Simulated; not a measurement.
## Mending a wannier calculation on Ti

System: Ti (Fm-3m, 1 atom in the cell).
Method of run A: Kohn-Sham DFT of a periodic cell, PBEsol, built-in PAW.

The structure derives from an entry of the Crystallography Open Database. Text and figures count atoms from 1; the logs count them from 0 in places.

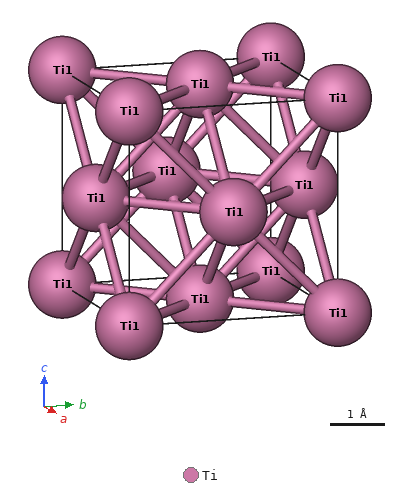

Figure 1. The input geometry (ball-and-stick view of the cell 4 times as large as that of the calculation, set on its symmetry axes, seen slightly off an axis; atoms are numbered from 1 in the order of the input). Near neighbours in the crystal (not all of them lie inside the picture): Ti has 12 Ti at 2.87 Å.

**Input, run A**
```yaml
crystal:
  lattice:
    - [0.0, 2.03, 2.03]
    - [2.03, 0.0, 2.03]
    - [2.03, 2.03, 0.0]
  atoms:
    - { symbol: Ti, position: [0.0, 0.0, 0.0], spin: 1.0, spin_axis: [0.0, 0.0, 1.0] }
hamiltonian:
  xc: pbesol
  pseudopotentials: { kind: paw }
magnetization:
  noncollinear: true
  spin_orbit: false
kpoints:
  mp_grid: { grid: [11, 11, 11] }
scf:
  occupations: { method: tetrahedron }
  n_extra_bands: 14
output:
  wannier:
    kmesh: [6, 6, 6]
    projections: [{ site: 0, l: d }, { site: 0, l: s }]
    minimise: true
    write_xyz: true
    disentanglement: { window: [-2.3, 29.7], frozen_window: [0.7, 14.2] }
```

Launched with:
```bash
dft run input.yaml --threads 1 --pin off --max-ram 2560MiB --backend cpu --events-out ev --progress --plain --runs-dir out
```

Hardware: 1 thread of AMD EPYC (Zen 5), 24 GiB of memory available, shared host.

**Output (run A)**
```
Error: inconsistent input (output.wannier, hamiltonian.pseudopotentials): output.wannier: this run bears a moment on two components, which the operations that turn it do not keep. On PAW files bands that the crystal's symmetry makes degenerate can then part by more than the end of the set can be checked for, and the set is refused — use norm-conserving pseudopotentials; or set crystal.symmetry: { detect: false, analysis: as_solved } (a key that needs symmetry detection or time reversal refuses this as the deck is read), under which the count is checked by the level width alone
```

### What should be changed in this input?

The program refused the input: “inconsistent input (output.wannier, hamiltonian.pseudopotentials): output.wannier: this run bears a moment on two components, which the operations that turn it do not keep. On PAW files bands that the crystal's symmetry makes degenerate can then part by more than the end of the set can be checked for, and the set is refused — use norm-conserving pseudopotentials …”

A run of the same system that converges differs from this input as follows (lines with − go, lines with + come):
```diff
-  n_extra_bands: 14
-  wannier:
-    kmesh: [6, 6, 6]
-    projections: [{ site: 0, l: d }, { site: 0, l: s }]
-    minimise: true
-    write_xyz: true
-    disentanglement: { window: [-2.3, 29.7], frozen_window: [0.7, 14.2] }
+  forces: true
+  stress: true
```

**Output, shortened to warnings, some set-up lines, iterations and results (run B)**
```
Warning: output.forces, output.stress, relax.cell or npt_langevin: where a Kohn–Sham band that disperses or a degenerate level is filled in part under the method tetrahedron, the forces or the stress that this run publishes need not agree with its energy (scf.occupations.method in the input reference, under Limitations); prefer a smearing scheme for the forces or the stress
WARN: the starting moments were not kept: the SCF closed with an absolute magnetisation of 8.4e-7 μB, where they sum to 1 μB in size (1 site). That is at most 0.1 of that sum. Measured as dr2_m measures the in/out step, that magnetisation stands 2.1e-13 eV from none, at or under the dr2_threshold of 1.0e-7 eV: it is no larger than a step whose dr2_m would equal this threshold. The system may hold …
Basis set: ecut = 420 eV, 331 PW (Γ), exchange–correlation on 40×40×40 points (8 copies of the dense FFT grid, shifted against one another)
Symmetry: 48 space group operations
k-points: 56 of 1331
Initial density: superposition of atomic densities (chi_scale 0.1, normalization cell)
[...]
SCF iter   1: F=—  HF=-2473.911292 eV  |F-HF|=—  |Δ(HF+E_count)|=         —  Δρ=7.45e-2 (↑7.45e-2 ↓2.57e-2)  dr2=5.81e-1  dr2_m=3.48e-1  M=0.468 μB ∫|m|=0.468 μB  β_m=0.30  …
SCF iter   2: F=—  HF=-2473.777845 eV  |F-HF|=—  |Δ(HF+E_count)|=   1.33e-1  Δρ=4.05e-2 (↑4.05e-2 ↓2.84e-2)  dr2=5.55e-2  dr2_m=1.74e-1  M=0.457 μB ∫|m|=0.457 μB  β_m=0.30  …
SCF iter   3: F=—  HF=-2473.789530 eV  |F-HF|=—  |Δ(HF+E_count)|=   1.17e-2  Δρ=2.63e-2 (↑2.43e-2 ↓2.63e-2)  dr2=3.54e-3  dr2_m=9.61e-2  M=0.427 μB ∫|m|=0.427 μB  β_m=0.30  …
SCF iter   4: F=—  HF=-2473.804726 eV  |F-HF|=—  |Δ(HF+E_count)|=   1.52e-2  Δρ=2.02e-2 (↑2.02e-2 ↓1.91e-2)  dr2=2.23e-4  dr2_m=5.91e-2  M=0.389 μB ∫|m|=0.389 μB  β_m=0.30  …
SCF iter   5: F=—  HF=-2473.814943 eV  |F-HF|=—  |Δ(HF+E_count)|=   1.02e-2  Δρ=1.57e-2 (↑1.57e-2 ↓1.56e-2)  dr2=1.00e-5  dr2_m=3.74e-2  M=0.353 μB ∫|m|=0.353 μB  β_m=0.30  …
[... 9 lines ...]
SCF iter  15: F=-2473.840126 eV  HF=-2473.840126 eV  |F-HF|=4.55e-12  |Δ(HF+E_count)|=   1.79e-7  Δρ=1.90e-7 (↑1.56e-7 ↓1.90e-7)  dr2=5.16e-12  dr2_m=2.93e-12  M=0.000 μB …
SCF 1 converged in 15 iterations: F = -2473.840126 eV  dr2 = 5.16e-12
SCF iter   1: F=—  HF=-2473.840126 eV  |F-HF|=—  |Δ(HF+E_count)|=         —  Δρ=3.64e-7  dr2=3.25e-12  dr2_m=5.09e-12  ethr=3.87e-10  |M|=1.05e-15 ∫|m|=1.12e-6 μB  …
SCF iter   2: F=-2473.840126 eV  HF=-2473.840126 eV  |F-HF|=6.37e-12  |Δ(HF+E_count)|=   5.29e-8  Δρ=2.63e-7  dr2=1.10e-12  dr2_m=2.64e-12  ethr=1.00e-12  |M|=3.47e-16 …
SCF 2 converged in 2 iterations: F = -2473.840126 eV  dr2 = 1.10e-12
SCF converged after 2 iterations
Stability not checked: this state was not tested for a lower state beside it, because cold or Methfessel-Paxton smearing, or corrected tetrahedra, fill the levels in a way that the test cannot read (fill_not_monotonic; see scf.lower_state_search)
Magnetization: |M| = 0.0000 μB,  M = (+0.0000, +0.0000, +0.0000) μB
Absolute magnetization: 0.0000 μB (∫|m|, with the PAW one-centre terms)
Moment direction: held on its axis by an average over the rotations of spin about it
  site 0: m = (+0.0000, +0.0000, -0.0000) μB, |m| = 0.0000 μB  (R = 1.18 Å)
Free energy (F): -2473.840126 eV
Harris-Foulkes:  -2473.840126 eV  (|F-HF|=6.37e-12)
Internal energy: -2473.840126 eV  (E = F + TS)
E sigma→0 (E₀):  -2473.840126 eV
Fermi energy:    13.740670 eV
--- Per-component energies (eV) ---
  E_band       = -149.906681
  E_kinetic    = 273.158722
  E_local      = -792.529534  (includes V_loc(G=0)·N_el)
  E_nonlocal   = 9.478031
  E_hartree    = 326.236797
  E_xc         = -96.908625
  E_vxc        = -121.783794  (∫ρ·V_xc dr)
  E_paw        = -1022.610083  (= ΣΔE_a)
  E_vpaw       = -170.703836  (= ΣTr[D̂ρ^β])
  E_aug_tail   = 0.000100  (compensation charges beyond the density's cutoff)
  E_ewald      = -1170.804918
  E_core_change = 0.139384  (= ΣΔE_core)
  E_smearing   = -0.000000  (= −TS)
  E_closure    = 0.000000  (closes the sum)
  Σ components = -2473.840126   (vs F -2473.840126, Δ=0.00e0)
--- Forces (eV/Å), atoms counted from 1 ---
  atom   1  Ti     0.00000000     0.00000000     0.00000000
  max |Σ_I F_I| component: 9.65e-25 eV/Å
--- Stress (GPa, compression-positive) ---
       -0.300997       0.000000       0.000000
        0.000000      -0.300997       0.000000
        0.000000      -0.000000      -0.300997
  P = ⅓ Tr σ = -0.3010 GPa (-3.010 kbar)
```

**The two runs side by side**

```tsv
quantity	run A	run B
outcome	refused	converged
free energy per atom (eV)	–	−2473.8401
gap on the mesh (eV)	–	0.00
net moment of the cell (μB)	–	0.00
absolute moment of the cell (μB)	–	0.00
pressure (GPa)	–	−0.30
volume per atom (Å³)	–	16.73
largest force (eV/Å)	–	0.000
irreducible k-points	–	56
plane waves at Γ	–	331
```

Notes on run B: Notes on the run: starting moments were lost or changed; forces and stress from tetrahedron occupations may miss the slope of the energy.
